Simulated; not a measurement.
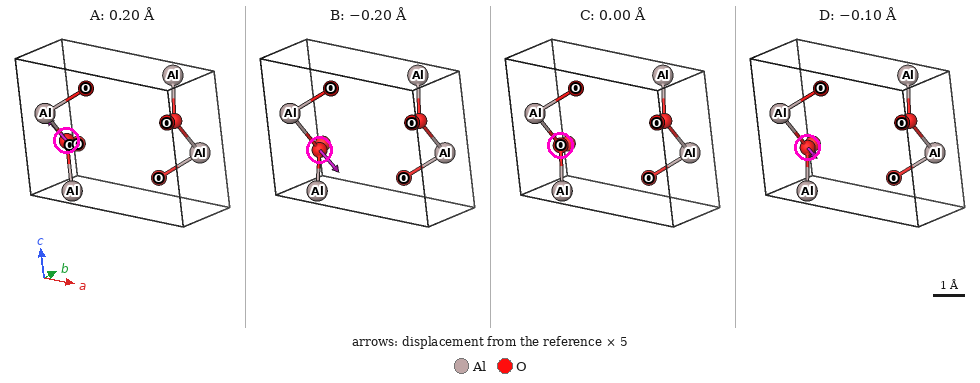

Energy scan for crystalline Al2O3 (C2/c), in which an O atom (one in each cell of 10 atoms) is moved towards the nearest copy of atom 8 (O) at 2.474 Å, all else fixed. A ball-and-stick model of the cell of the calculation, seen slightly off an axis. The ringed atoms are those of the scanned coordinate. Purple arrows: displacements from the reference.

The calculation used an electronic-structure code, DFT r2SCAN, scalar-relativistic, plane waves, PAW. (plane-wave cutoff 500 eV; k-point mesh 6 × 6 × 6; occupations gaussian; smearing width 0.05 eV; no spin polarisation). Energies (free energies at the smearing named) are counted from the relaxed crystal.

Order these geometries by energy, lowest first.

Lowest first: C (the displacement 0.00 Å, 0 meV/cell), D (the displacement −0.10 Å, 128 meV/cell), B (the displacement −0.20 Å, 502 meV/cell), A (the displacement 0.20 Å, 559 meV/cell). Over the whole scan: the lowest computed point lies at the displacement 0.00 Å (0 meV/cell). The end points stand at 502 meV/cell (−0.20 Å) and 559 meV/cell (0.20 Å). A fit over the points gives a curvature at zero of about 26 eV/Å². The well is nearly symmetric. At the highest point the shortest interatomic distance is 1.64 Å, against 1.76 Å in the reference. The distortion takes the space group from C2/c to P1.

Timing: 8 of the runs behind this (r2SCAN single point; inputs of 10 atoms) needed 20 to 51 s of wall time each (median 45 s), on 2 threads of Intel Xeon Platinum 8488C (Sapphire Rapids). Launch command: `dft run input.yaml --threads 2 --pin off --max-ram 5120MiB --backend cpu --events-out ev --progress --plain --runs-dir out`. The hosts were shared with other jobs. The program was a development build.
